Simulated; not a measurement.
System: MgCdTe₂, space group R3m, 4 atoms in the primitive cell. The cell is scaled at fixed shape and fractional positions. At 34.56 Å³/atom, a = 4.611 Å, c = 22.520 Å (hexagonal axes). Computed with an electronic-structure code: PBE, built-in PAW, no spin polarisation, no spin-orbit coupling, 7×7×7 k mesh, 420 eV cutoff.

At 0.8 GPa the lowest conduction level lies 1.31 eV (Γ) above the valence top at Γ.

How does this level move from −1.1 GPa to 3.5 GPa?

Answer. Γ rises by 0.39 eV. A straight line through the points has a slope of +83 at Γ (meV per GPa).

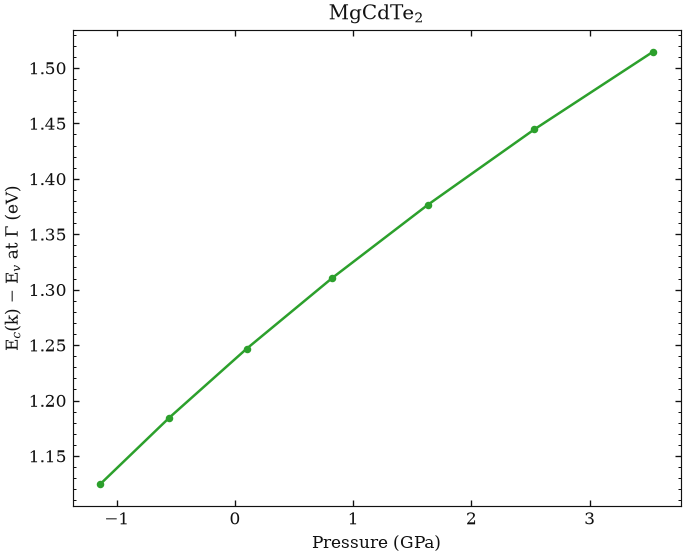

Lowest conduction level at Γ, counted from the valence-band top at Γ.

| pressure | Γ (eV) | volume (Å³/atom) |
| --- | --- | --- |
| −1.1 GPa | 1.12 | 36.63 |
| −0.6 GPa | 1.18 | 35.94 |
| 0.1 GPa | 1.25 | 35.25 |
| 0.8 GPa | 1.31 | 34.56 |
| 1.6 GPa | 1.38 | 33.87 |
| 2.5 GPa | 1.44 | 33.18 |
| 3.5 GPa | 1.51 | 32.48 |

Spin-orbit coupling is left out, which matters for Te. LDA, GGA and most meta-GGA functionals understate gaps. The cell comes from a database of computed structures, and whether it is the stable form of this composition wasn't checked. A mesh with an odd division misses points of the zone boundary, where a smaller gap can lie.

Run times: 7 timed runs behind this (PBE single point; inputs of 4 atoms) took 7.2 to 11 s of wall time each (median 7.8 s), on 2 threads of AMD EPYC 7B13 (Zen 3). Launch command: `dft run input.yaml --threads 2 --pin off --max-ram 5120MiB --backend cpu --events-out ev --progress --plain --runs-dir out`. The hosts were shared, and the program was a development build.
